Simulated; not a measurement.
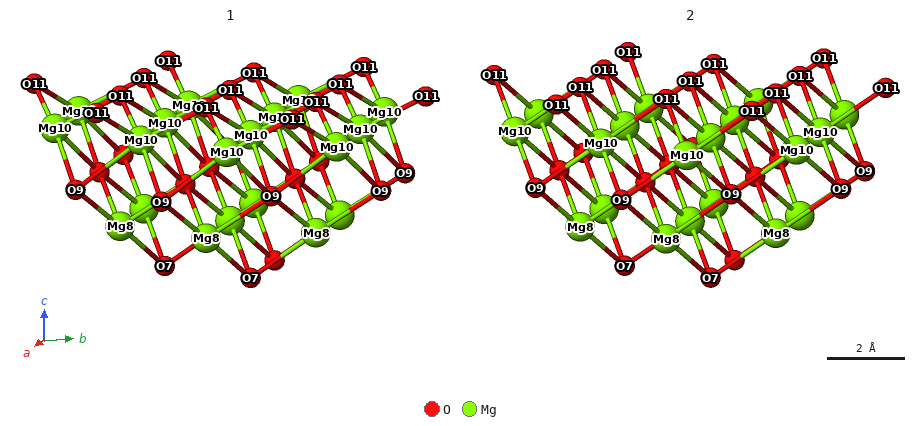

Two geometries of a slab of composition Mg5O6 (cut from the Fm-3m phase), drawn at one scale. One is the start of a relaxation, the other its converged end. Style: ball-and-stick. Shown: the atoms within 5.8 Å of the atom that moves most (axes of the 2 × 3 repeat of the cell, outlined in the plane, without the vacuum), slightly off an axis.

Theory: DFT PBE, scalar-relativistic, plane waves, PAW. Set-up: plane-wave cutoff 420 eV; k-point mesh 9 × 9 × 1; occupations gaussian; smearing width 0.05 eV; no spin polarisation; dipole correction; atoms relaxed in a fixed cell; force threshold 0.02 eV/Å; at most 60 steps.

### Which of the two is the end point?

Structure 1 is the relaxed one. Case: (1 1 1) slab, atoms relaxed. The slab is the (1 1 1) face of MgO. The largest moves relative to the structure's centre, 0.23 Å, are those of O1 and O11. O11 goes along the normal (−c). Largest moves by element: O 0.23 Å, Mg 0.08 Å. The cell doesn't change. Near-neighbour distances that change, for instance: Mg10–O11 2.127 → 1.966 Å, O9–Mg10 2.127 → 2.206 Å, Mg8–O9 2.127 → 2.090 Å, O7–Mg8 2.127 → 2.140 Å. Bond angles that change, for instance: O9–Mg10–O11 180.0° → 169.9°, Mg10–O11–Mg10 90.0° → 99.8°, O11–Mg10–O11 90.0° → 99.8°. The energy falls by 0.329 eV per cell of the calculation in 4 accepted moves (5 points after the start). The largest force component goes from 1.1 to 0.011 eV/Å. 1 step only repeated the SCF at the same geometry.

The PBE relaxation behind this (11 atoms in its input) took 1.9 min (wall time) on one thread of Arm Neoverse V2, with a peak memory of 0.44 GiB. Launch command: `dft run input.yaml --threads 1 --pin off --max-ram 2560MiB --backend cpu --events-out ev --progress --plain --runs-dir out`. The host was shared with other jobs. The program was a development build.
